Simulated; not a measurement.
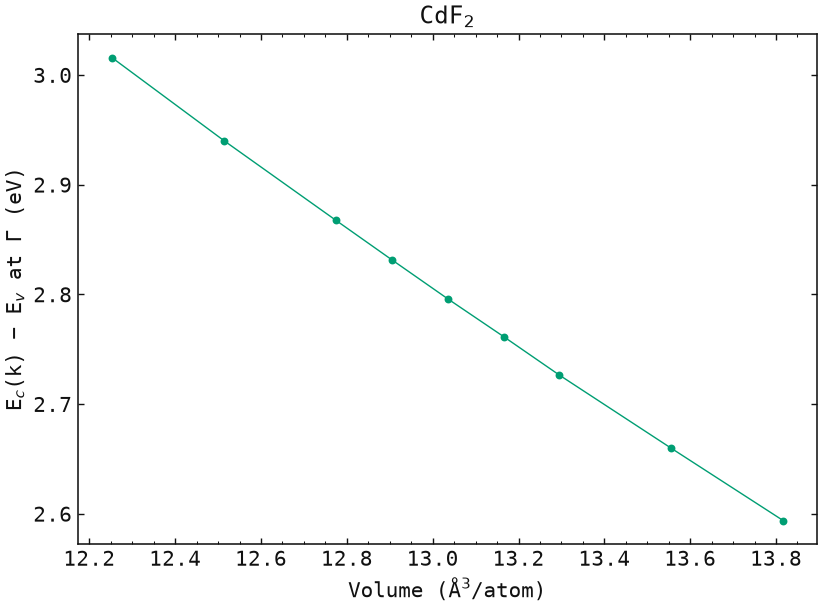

Lowest conduction level at Γ, counted from the valence-band top at W.

System: fluorite-type CdF2, space group Fm-3m (No. 225), 3 atoms in the primitive cell. The cell is scaled uniformly. Method: LDA, all-electron LAPW, no spin polarisation, no spin-orbit coupling, 8×8×8 k mesh.

### How does this level move from 12.25 Å³/atom to 13.82 Å³/atom?

Γ falls by 0.43 eV.

### What is the deformation potential dE/d ln V?

A straight line against ln V has a slope of −3.5 eV at Γ.

The values:
| volume | Γ (eV) | pressure (GPa) |
| --- | --- | --- |
| 12.25 Å³/atom | 3.02 | 1.5 |
| 12.51 Å³/atom | 2.94 | −1.2 |
| 12.77 Å³/atom | 2.87 | −3.6 |
| 12.90 Å³/atom | 2.83 | −4.7 |
| 13.03 Å³/atom | 2.80 | −5.7 |
| 13.17 Å³/atom | 2.76 | −6.6 |
| 13.30 Å³/atom | 2.73 | −7.5 |
| 13.56 Å³/atom | 2.66 | −9.2 |
| 13.82 Å³/atom | 2.59 | −10.6 |

LDA, GGA and most meta-GGA functionals understate gaps.

Time and hardware: 9 timed runs behind this (inputs of 3 atoms) took 11 to 17 s of wall time each (median 14 s), on one thread of Arm Neoverse V1 or Arm Neoverse V2. The hosts were shared, so the times are rough. The program was a development build.
